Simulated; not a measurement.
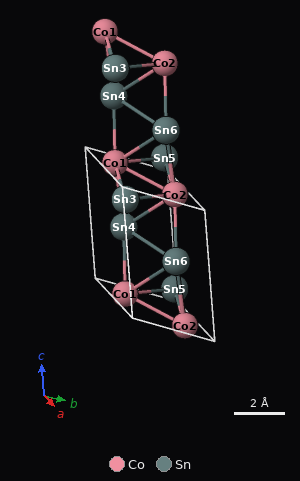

A crystal of CoSn2 (I4/mcm): the ratio of the cell's length along z to its lengths across, counted as 1 for the reference, is changed at fixed volume (a c/a path), with the atoms kept at their fractional coordinates. x, y and z are the Cartesian axes of the input. The picture shows the reference cell. The picture is a ball-and-stick view of the cell of the calculation, repeated 1 × 1 × 2 with one cell outlined, seen slightly off an axis.

These are results of an electronic-structure code, DFT PBE, scalar-relativistic, plane waves, PAW, not measurements. Set-up: plane-wave cutoff 420 eV; k-point mesh 12 × 12 × 12; occupations gaussian; smearing width 0.15 eV; no spin polarisation. Energies (free energies at the smearing named) are counted from the relaxed crystal.

The input:
```yaml
crystal:
  lattice:
    - [-3.1902694322, 3.1902694322, 2.7410806426]
    - [3.1902694322, -3.1902694322, 2.7410806426]
    - [3.1902694322, 3.1902694322, -2.7410806426]
  atoms:
    - { symbol: Co, position: [0.25, 0.25, 0.0] }
    - { symbol: Co, position: [0.75, 0.75, 0.0] }
    - { symbol: Sn, position: [0.6661601447, 0.1661601447, 0.8323202895] }
    - { symbol: Sn, position: [0.1661601447, 0.3338398553, 0.5] }
    - { symbol: Sn, position: [0.3338398553, 0.8338398553, 0.1676797105] }
    - { symbol: Sn, position: [0.8338398553, 0.6661601447, 0.5] }
basis:
  ecutwfc: 420
kpoints:
  mp_grid: { grid: [12, 12, 12] }
hamiltonian:
  xc: pbe
scf:
  occupations: { method: gaussian, width: 0.15 }
output:
  forces: true
  stress: true
  eigenvalues: true
  write_density: true
  write_potential: true
  elf: true
  volumetric_format: npy
```

Launched with:
```bash
dft run input.yaml --threads 1 --pin off --max-ram 2560MiB --backend cpu --events-out ev --progress --plain --runs-dir out
```

Q: Predict the energy profile (the relative ratio: 0.85, 0.92, 0.96, 1.00, 1.10, 1.20).

A:
| axial ratio over its reference value | ΔE (meV/atom) |
| --- | --- |
| 0.85 | 149.0 |
| 0.92 | 39.4 |
| 0.96 | 9.6 |
| 1.00 | 0.0 |
| 1.10 | 40.5 |
| 1.20 | 139.0 |

The lowest computed point lies at the relative ratio 1.00 (0.0 meV/atom). The end points stand at 149.0 meV/atom (0.85) and 139.0 meV/atom (1.20). The distortion keeps the space group I4/mcm. At the relative ratio 1.20 the cell of the drawing goes a 5.279 → 5.254 Å, b 5.279 → 5.254 Å, c 5.279 → 5.254 Å, α 105.6° → 110.3°, β 105.6° → 110.3°, γ 117.4° → 107.8°.

As a plot:

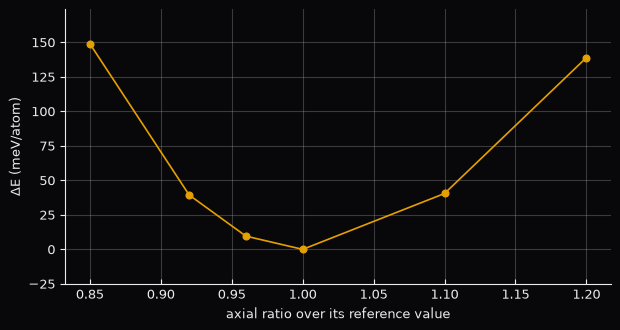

Timing: 6 of the runs behind this (PBE single point; inputs of 6 atoms) took 1.8 to 2.7 min of wall time each (median 2.2 min), on one thread of AMD EPYC (Zen 3). The hosts were shared, and the program was a development build.
